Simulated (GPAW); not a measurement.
# SnS (Fm-3m) in GPAW: single point with PBE

Aim: the single point of SnS with PBE.

Everything below comes from runs of GPAW 26.7.0. Logs are shortened: lines on timing, memory, paths and dates and some standing lists are left out, and cuts for length are marked. The log counts tension as positive stress, the text compression.

### 1 The structure

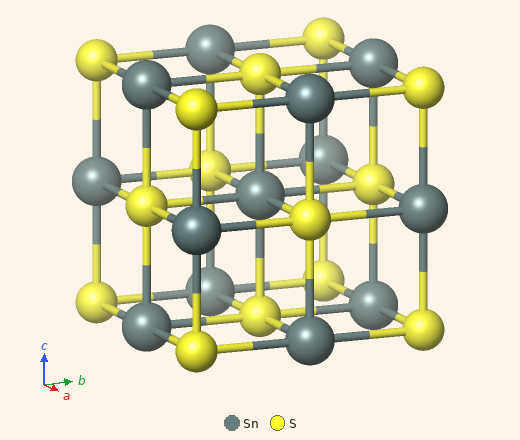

The structure, seen slightly off an axis (tin teal, sulfur yellow).

Measurements of this composition are mostly on another form, of space group No. 62.

### 2 Single point, PBE

File run.py:

```python
from ase.io import read
from gpaw import PW
from gpaw.dft import DFT

atoms = read('POSCAR')

dft = DFT(atoms,
          mode=PW(600),
          xc='PBE',
          kpts={'size': (8, 8, 8), 'gamma': True},
          occupations={'name': 'fermi-dirac', 'width': 0.05},
          nbands=19,
          convergence={'density': 1e-05, 'energy': 1e-05},
          maxiter=150,
          txt='gpaw.txt')
print(f'Energy: {dft.calculate_energy():.6f} eV')
print('Forces (eV/A):')
print(dft.calculate_forces().round(4))
print('Stress (eV/A^3):', dft.calculate_stress().round(6))
dft.write_gpw_file('gs.gpw')
```

File POSCAR:

```
SnS
1.0
    0.0000000000      2.9000000000      2.9000000000
    2.9000000000      0.0000000000      2.9000000000
    2.9000000000      2.9000000000      0.0000000000
Sn S
1 1
Direct
    0.5000000000      0.5000000000      0.5000000000
    0.0000000000      0.0000000000      0.0000000000
```

Potentials or basis: GPAW PAW data sets (gpaw-data 1.2.1), pw.

Launch:

```
$ OMP_NUM_THREADS=1 python run.py
```

gpaw.txt:

```text
Diagonalizing LCAO Hamiltonian
Converting LCAO to pw mode

                Sn

       S

Atoms  # Å, Bohr magnetons
|   | symbol |        x |        y |        z |    initial magnetic moments |
|---|--------|----------|----------|----------|-----------------------------|
| 0 |     Sn | 2.900000 | 2.900000 | 2.900000 | ( 0.0000,  0.0000,  0.0000) |
| 1 |      S | 0.000000 | 0.000000 | 0.000000 | ( 0.0000,  0.0000,  0.0000) |

Unit cell  # Å
| periodic |        x |        y |        z |  lengths |    angles |
|----------|----------|----------|----------|----------|-----------|
|      yes | 0.000000 | 2.900000 | 2.900000 | 4.101219 | 60.000000 |
|      yes | 2.900000 | 0.000000 | 2.900000 | 4.101219 | 60.000000 |
|      yes | 2.900000 | 2.900000 | 0.000000 | 4.101219 | 60.000000 |

Number of symmetries: 48
Symmetry operations  # r_c * U_cc + t_c -> r_c
|    | kind |            matrix            |
|----|------|------------------------------|
|  0 |  σ   |  1, 0, 0,  1, 0,-1,  1,-1, 0 |
|  1 |  C2  |  1, 0, 0,  1,-1, 0,  1, 0,-1 |
|  2 |  E   |  1, 0, 0,  0, 1, 0,  0, 0, 1 |
|  3 |  σ   |  1, 0, 0,  0, 0, 1,  0, 1, 0 |
|  4 |  C4  |  1, 0,-1,  1, 0, 0,  1,-1, 0 |
|  5 |  S6  |  1, 0,-1,  1,-1, 0,  1, 0, 0 |
|  6 |  σ   |  1, 0,-1,  0, 1,-1,  0, 0,-1 |
|  7 |  C3  |  1, 0,-1,  0, 0,-1,  0, 1,-1 |
|  8 |  S6  |  1,-1, 0,  1, 0, 0,  1, 0,-1 |
|  9 |  C4  |  1,-1, 0,  1, 0,-1,  1, 0, 0 |
| 10 |  C3  |  1,-1, 0,  0,-1, 1,  0,-1, 0 |
| 11 |  σ   |  1,-1, 0,  0,-1, 0,  0,-1, 1 |
| 12 |  σ   |  0, 1, 0,  1, 0, 0,  0, 0, 1 |
| 13 |  C4  |  0, 1, 0,  0, 1,-1, -1, 1, 0 |
| 14 |  C3  |  0, 1, 0,  0, 0, 1,  1, 0, 0 |
| 15 |  S6  |  0, 1, 0, -1, 1, 0,  0, 1,-1 |
| 16 |  C2  |  0, 1,-1,  1, 0,-1,  0, 0,-1 |
| 17 |  σ   |  0, 1,-1,  0, 1, 0, -1, 1, 0 |
| 18 |  S4  |  0, 1,-1,  0, 0,-1,  1, 0,-1 |
| 19 |  C4  |  0, 1,-1, -1, 1, 0,  0, 1, 0 |
| 20 |  C3  |  0, 0, 1,  1, 0, 0,  0, 1, 0 |
| 21 |  σ   |  0, 0, 1,  0, 1, 0,  1, 0, 0 |
| 22 |  S6  |  0, 0, 1,  0,-1, 1, -1, 0, 1 |
| 23 |  C4  |  0, 0, 1, -1, 0, 1,  0,-1, 1 |
| 24 |  S4  |  0, 0,-1,  1, 0,-1,  0, 1,-1 |
| 25 |  C3  |  0, 0,-1,  0, 1,-1,  1, 0,-1 |
| 26 |  C2  |  0, 0,-1,  0,-1, 0, -1, 0, 0 |
| 27 |  S6  |  0, 0,-1, -1, 0, 0,  0,-1, 0 |
| 28 |  S4  |  0,-1, 1,  1,-1, 0,  0,-1, 0 |
| 29 |  C4  |  0,-1, 1,  0, 0, 1, -1, 0, 1 |
| 30 |  C2  |  0,-1, 1,  0,-1, 0,  1,-1, 0 |
| 31 |  σ   |  0,-1, 1, -1, 0, 1,  0, 0, 1 |
| 32 |  C3  |  0,-1, 0,  1,-1, 0,  0,-1, 1 |
| 33 |  S6  |  0,-1, 0,  0, 0,-1, -1, 0, 0 |
| 34 |  S4  |  0,-1, 0,  0,-1, 1,  1,-1, 0 |
| 35 |  C2  |  0,-1, 0, -1, 0, 0,  0, 0,-1 |
| 36 |  C2  | -1, 1, 0,  0, 1, 0,  0, 1,-1 |
| 37 |  S6  | -1, 1, 0,  0, 1,-1,  0, 1, 0 |
| 38 |  S4  | -1, 1, 0, -1, 0, 1, -1, 0, 0 |
| 39 |  C3  | -1, 1, 0, -1, 0, 0, -1, 0, 1 |
| 40 |  S6  | -1, 0, 1,  0, 0, 1,  0,-1, 1 |
| 41 |  C2  | -1, 0, 1,  0,-1, 1,  0, 0, 1 |
| 42 |  C3  | -1, 0, 1, -1, 1, 0, -1, 0, 0 |
| 43 |  S4  | -1, 0, 1, -1, 0, 0, -1, 1, 0 |
| 44 |  C2  | -1, 0, 0,  0, 0,-1,  0,-1, 0 |
| 45 |  i   | -1, 0, 0,  0,-1, 0,  0, 0,-1 |
| 46 |  σ   | -1, 0, 0, -1, 1, 0, -1, 0, 1 |
| 47 |  C2  | -1, 0, 0, -1, 0, 1, -1, 1, 0 |

BZ-sampling:
  Number of BZ points: 512
  Number of IBZ points: 29

  Monkhorst-Pack size: [8, 8, 8]
  Monkhorst-Pack shift: [0.0625, 0.0625, 0.0625]

K-points  # in reciprocal-cell coordinates
|     |                                coordinates |     weight |
|-----|--------------------------------------------|------------|
|   0 | (  0.00000000,   0.00000000,   0.00000000) | 0.00195312 |
|   1 | (  0.12500000,   0.12500000,   0.00000000) | 0.01171875 |
|   2 | (  0.12500000,   0.12500000,   0.12500000) | 0.01562500 |
|   3 | (  0.25000000,   0.12500000,   0.12500000) | 0.02343750 |
|   4 | (  0.25000000,   0.25000000,   0.00000000) | 0.01171875 |
|   5 | (  0.25000000,   0.25000000,   0.12500000) | 0.04687500 |
|   6 | (  0.25000000,   0.25000000,   0.25000000) | 0.01562500 |
|   7 | (  0.37500000,   0.25000000,  -0.37500000) | 0.04687500 |
|   8 | (  0.37500000,   0.25000000,   0.12500000) | 0.04687500 |
|   9 | (  0.37500000,   0.25000000,   0.25000000) | 0.04687500 |
| ... |                                            |            |
|  28 | (  0.50000000,   0.50000000,   0.50000000) | 0.00781250 |

Plane wave coefficients: 1660
Cutoff: 600.0 eV

Spin-components: 1 (collinear spins)
Bands:           19
Projectors:      11
Spin-degeneracy: 2
Datatype:        complex128

Density:
  Valence electrons: 20.0
  Components: 1
  Grid points: [24 24 24]
  Charge: 0.0  # |e|

Potential:
  Grid points: [24 24 24]

species:
  Sn:
    name:    Tin
    Z:       50.0
    valence: 14
    core:    36
    charge:  0.0  # [|e|]
    compensation charges:
      type: gauss
      rc: 0.38  # [Å]
      lmax: 2
    cutoffs:
      filter: 2.23  # [Å]
      core: 2.35  # [Å]
    projectors
    | kind |    occ | energy [eV] | rcut [Å] |
    |------|--------|-------------|----------|
    |   5s |  2.000 |     -10.538 |    1.201 |
    |   5p |  2.000 |      -3.696 |    1.270 |
    |   4d | 10.000 |     -25.845 |    1.185 |
    |    s |        |      16.674 |    1.201 |
    |    p |        |      23.515 |    1.270 |
    |    d |        |       1.367 |    1.185 |

    Using partial waves for Sn as LCAO basis

  S:
    name:    Sulfur
    Z:       16.0
    valence: 6
    core:    10
    charge:  0.0  # [|e|]
    compensation charges:
      type: gauss
      rc: 0.24  # [Å]
      lmax: 2
    cutoffs:
      filter: 1.77  # [Å]
      core: 1.66  # [Å]
    projectors
    | kind |    occ | energy [eV] | rcut [Å] |
    |------|--------|-------------|----------|
    |   3s |  2.000 |     -17.254 |    0.974 |
    |   3p |  4.000 |      -7.008 |    0.979 |
    |    s |        |       9.957 |    0.974 |
    |    p |        |      20.203 |    0.979 |
    |    d |        |       0.000 |    0.900 |

    Using partial waves for S as LCAO basis

Reference energy: -178868.313205  # eV

eigensolver:
  PPCG
  Converge bands: occupied
  niter=2

density mixing:
  MSR1-Mixer
  Pratt-step length: 0.05
  Maximum mixing coefficient: 0.75
  Old densities: 10
  SVD Regularization: 0.005
  Good broyden scale: 1.0
  Trust region scale: 1.0
  Backstep threshold: 4.0
  History deletion threshold: 6.0
  Fourier metric: weight=20.0, sigma=0.015

occupation numbers:
  Fermi-Dirac:
    width: 0.0500  # eV

poisson solver:
  ecut: 4800.0  # eV

xc functional:
  name: PBE with 2 nearest neighbor stencil

convergence criteria:
- Maximum integral of absolute [dens]ity change: 1e-05 electrons / valence electron
- Maximum [total energy] change in last 3 cyles: 1e-05 eV / valence electron
- Maximum integral of absolute [eigenst]ate change: 4e-08 eV^2 / valence electron
maximum number of iterations: 150

SCF iterations
|iter     | |      energy | eigst |  dens |
|---------|-|-------------|-------|-------|
|iter:   1| |   -9.249655 | -0.12 |       |
|iter:   2| |   -9.179764 | -2.19 | -1.23 |
|iter:   3| |   -8.964869 | -2.02 | -1.28 |
|iter:   4| |   -8.967042 | -4.00 | -1.88 |
|iter:   5| |   -8.967975 | -4.45 | -2.24 |
|iter:   6| |   -8.967991 | -5.95 | -3.25 |
|iter:   7| |   -8.967994c| -6.88 | -3.70 |
|iter:   8| |   -8.967995c| -8.19c| -4.66 |
|iter:   9| |   -8.967995c| -8.40c| -5.26c|
SCF steps: 9
Energy contributions relative to reference atoms: (reference = -178868.313205)

Energy contributions:
  Kinetic:          11.908375
  Coulomb:         -12.406134
  Zero:              0.091876
  External:          0.000000
  Xc:               -8.562086
  Entropy:          -0.000050
  Spinorbit:         0.000000
  ----------------------------
  Free energy:      -8.968020
  Extrapolated:     -8.967995

Forces  # eV/Ang
|        x |        y |        z |
|----------|----------|----------|
| -0.00000 |  0.00000 | -0.00000 |  # Sn   0
|  0.00000 | -0.00000 | -0.00000 |  # S    1

Stress tensor  # eV/Ang^3
|         x |         y |         z |
|-----------|-----------|-----------|
| -0.006785 | -0.000000 |  0.000000 |
| -0.000000 | -0.006785 |  0.000000 |
|  0.000000 |  0.000000 | -0.006785 |

Writing to gs.gpw (mode='')

  __  _  _
 | _ |_)|_||  |
 |__||  | ||/\| - 26.7.0

Input parameters:
  mode=PW(ecut=600.0),
  convergence={'density': 1e-05, 'energy': 1e-05},
  kpts=MonkhorstPack(size=(8, 8, 8), gamma=True),
  maxiter=150,
  nbands=19,
  occupations=Occupations(name='fermi-dirac', width=0.05),
  xc=XC(name='PBE')
# Writing to gs.gpw (mode='')
```

stdout:

```text
Energy: -8.967995 eV
Forces (eV/A):
[[-0.  0. -0.]
 [ 0. -0. -0.]]
Stress (eV/A^3): [-0.006785 -0.006785 -0.006785  0.        0.       -0.      ]
```

It took 18 s on 1 thread of Arm Neoverse V1, shared host; peak memory 0.16 GiB.

Results:

| Quantity | Value |
| --- | --- |
| Free energy | -8.9680 eV |
| Pressure | 1.1 GPa |
| Band gap on the k mesh | 0.64 eV, indirect (least direct gap 0.65 eV) |

Caveat: spin-orbit coupling is left out, which moves the levels of the heavy elements. A k mesh can miss the band edges.
